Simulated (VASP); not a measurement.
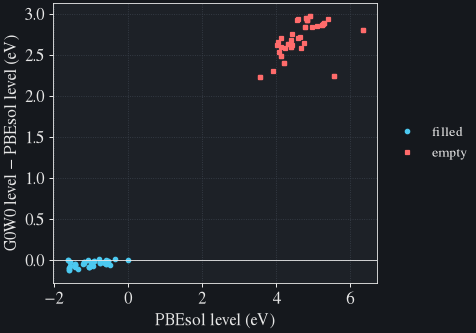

Change of each level from PBEsol to G0W0 against its PBEsol energy, both sets counted from their own valence top.

System: CaHBr, space group P4/nmm (No. 129), 6 atoms in the cell; a = 3.858 Å, c = 7.911 Å (tetragonal axes). Starting point: PBEsol, VASP PAW PBE potentials, release 64 (Br_GW, Ca_sv_GW, H_GW), no spin polarisation, no spin-orbit coupling, 4×4×2 k mesh, 500 eV cutoff, Gaussian smearing of 0.01 eV (VASP). Many-body step: G0W0 with GW iterations 1, cutoff of the response function 120 eV, frequency points 50 and empty bands 351.

What does G0W0 do to the gap?

Over the k points that were corrected, the smallest gap goes from 3.56 eV in PBEsol (Z to M) to 5.79 eV in G0W0 (Z to M), a change of +2.23 eV (+62 %).

What are the quasiparticle weights at the band edges?

The quasiparticle weight (renormalisation factor) lies between 0.76 and 0.80 for the top filled and first empty levels.

Is the correction a rigid shift of the empty levels?

Counted from the valence top, the lowest empty level moves by +2.29 eV at Z, +2.54 eV at Γ and +2.23 eV at M; over the 12 points that were corrected the shifts run from +2.23 to +2.85 eV: a spread of 0.62 eV on a mean of 2.55 eV, so one scissor shift doesn't describe this level.

```
k point  PBEsol direct gap (eV)  G0W0 direct gap (eV)
      Z                    3.93                  6.23
      Γ                    4.72                  7.29
      M                    5.14                  7.39
```

Bands, screening cutoff and mesh are small and nothing is extrapolated, so the quasiparticle values aren't converged. The PAW data sets were made with another functional. Spin-orbit coupling is left out, which matters for Br.

The VASP run behind this (6 atoms in its input) took 7 min of wall time on 4 MPI ranks of Intel Xeon Platinum 8488C (Sapphire Rapids). Command: `mpirun -np 4 vasp_std > vasp.out`. The host was shared with other jobs, which can slow a run.
